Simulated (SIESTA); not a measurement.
# A series of single points on Ba

System: Ba (Im-3m, 1 atom in the cell).
Method: Kohn-Sham DFT of a periodic cell, PBE, PseudoDojo 0.4 standard, converted to PSML, no spin polarisation (SIESTA 5.4.2).

The 7 runs differ only in the geometry, by an even scaling of the cell at fixed fractional positions. The structure derives from an entry of the Crystallography Open Database.

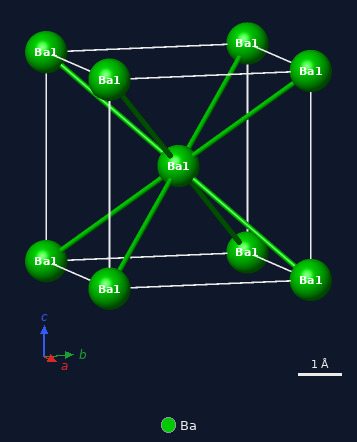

Figure 1. The structure of run 4 (ball-and-stick view of the cell 2 times as large as that of the calculation, set on its symmetry axes, seen slightly off an axis; atoms are numbered from 1 in the order of the input).

## Input of run 4
```
SystemName                      Barium
SystemLabel                     Ba
NumberOfSpecies                 1
NumberOfAtoms                   1
%block ChemicalSpeciesLabel
  1  56 Ba
%endblock ChemicalSpeciesLabel

LatticeConstant                 1.0 Ang
%block LatticeVectors
    -2.5065000000     2.5065000000     2.5065000000
     2.5065000000    -2.5065000000     2.5065000000
     2.5065000000     2.5065000000    -2.5065000000
%endblock LatticeVectors
AtomicCoordinatesFormat         Ang
%block AtomicCoordinatesAndAtomicSpecies
     0.0000000000     0.0000000000     0.0000000000  1
%endblock AtomicCoordinatesAndAtomicSpecies

%block kgrid.MonkhorstPack
    8   0   0  0.0
    0   8   0  0.0
    0   0   8  0.0
%endblock kgrid.MonkhorstPack
XC.Functional                   GGA
XC.Authors                      PBE
PAO.BasisSize                   DZP
PAO.EnergyShift                 0.003 Ry
Mesh.Cutoff                     500 Ry
OccupationFunction              FD
ElectronicTemperature           0.05 eV
MaxSCFIterations                120
SCF.MustConverge                false
SCF.Mixer.Method                Pulay
SCF.Mixer.Weight                0.25
SCF.Mixer.History               8
SCF.DM.Tolerance                5.0e-05
SCF.H.Tolerance                 1.0e-03 eV
WriteForces                     true
Charge.Mulliken                 end
Charge.Hirshfeld                end
Charge.Voronoi                  end
SaveRho                         true
SaveElectrostaticPotential      true
%block PAO.Basis
  Ba 5
  n=5 0 2
    4.395 0.000
  n=6 0 2
    9.500 0.000
  n=5 1 2
    5.243 0.000
  n=6 1 1
    9.500
  n=5 2 1
    7.000
%endblock PAO.Basis
```

Command:
```bash
siesta < Ba.fdf > Ba.out 2>&1
```

Run 6 has the same physical settings and fractional positions; its lattice vectors (Å) are:
```
  -2.539484    2.539484    2.539484
   2.539484   -2.539484    2.539484
   2.539484    2.539484   -2.539484
```

## Results, with one run withheld

```tsv
run	volume per atom (Å³)	free energy per atom, from the lowest run given (meV)	pressure (GPa)
1	59.209	3.12	0.43
2	60.469	0.69	0.20
3	61.729	0.00	−0.01
4	62.989	0.81	−0.18
5	64.249	2.89	−0.34
6	65.508	?	?
7	66.768	10.41	−0.61
```

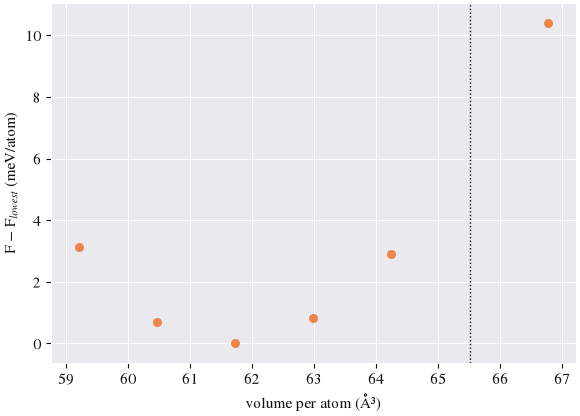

Figure 2. Free energy per atom of the runs given; the dotted line marks run 6.

Fit the runs given and predict run 6.

A cubic polynomial in V^(−2/3) (the Birch–Murnaghan form), fitted to the 6 runs given, misses them by at most 0.02 meV per atom. With x = V^(−2/3) − 0.06350 Å⁻², it reads F = 0.31552 − 1117.4 x + 9.6937e+05 x² + 1.1858e+07 x³ (meV per atom). At run 6 it gives 6.15 meV per atom, and the run itself gives 6.14. The slope of the fit gives a pressure −dF/dV of −0.48 GPa there, and the run prints −0.48 GPa. The fit has its minimum at 61.661 Å³ per atom, where V d²F/dV² gives 9.38 GPa: the bulk modulus at this level, since symmetry fixes the shape and the positions.

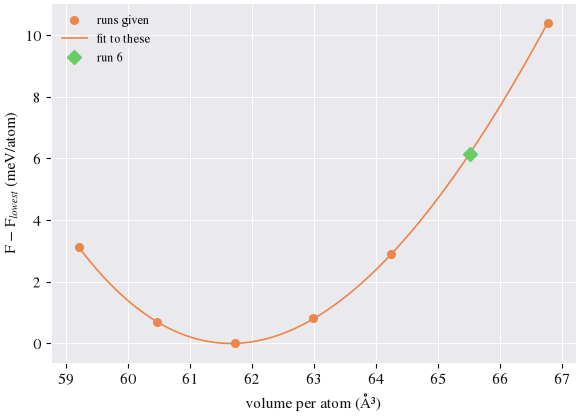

Figure 3. The fit and the withheld run.

## Some lines of the output (run 6)
```
[...]
outcell: Cell volume (Ang**3)        :     65.5083
stepf: Fermi-Dirac step function
siesta: Etot    =      -764.115181
siesta: FreeEng =      -764.124289
        iscf     Eharris(eV)        E_KS(eV)     FreeEng(eV)     dDmax    Ef(eV) dHmax(eV)
siesta: E_KS(eV) =             -764.1253
siesta: E_KS - E_eggbox =      -764.1253
siesta: Etot    =      -764.125349
siesta: FreeEng =      -764.134846
siesta:         Fermi =      -3.695891
siesta: Cell volume =         65.508319 Ang**3
    Orbital volume contribution        =           2.129731 eV
```

Notes: Points of doubt noted for this run: mulliken charges of long orbitals. With a small basis of atomic orbitals these values can differ much from converged plane-wave results.

Run times: 7 timed runs behind this (PBE single point) took 32 to 40 s of wall time each (median 35 s), on one thread of Intel Xeon at 2.5 GHz (Skylake/Cascade Lake). The hosts were shared with other jobs, which can slow a run.
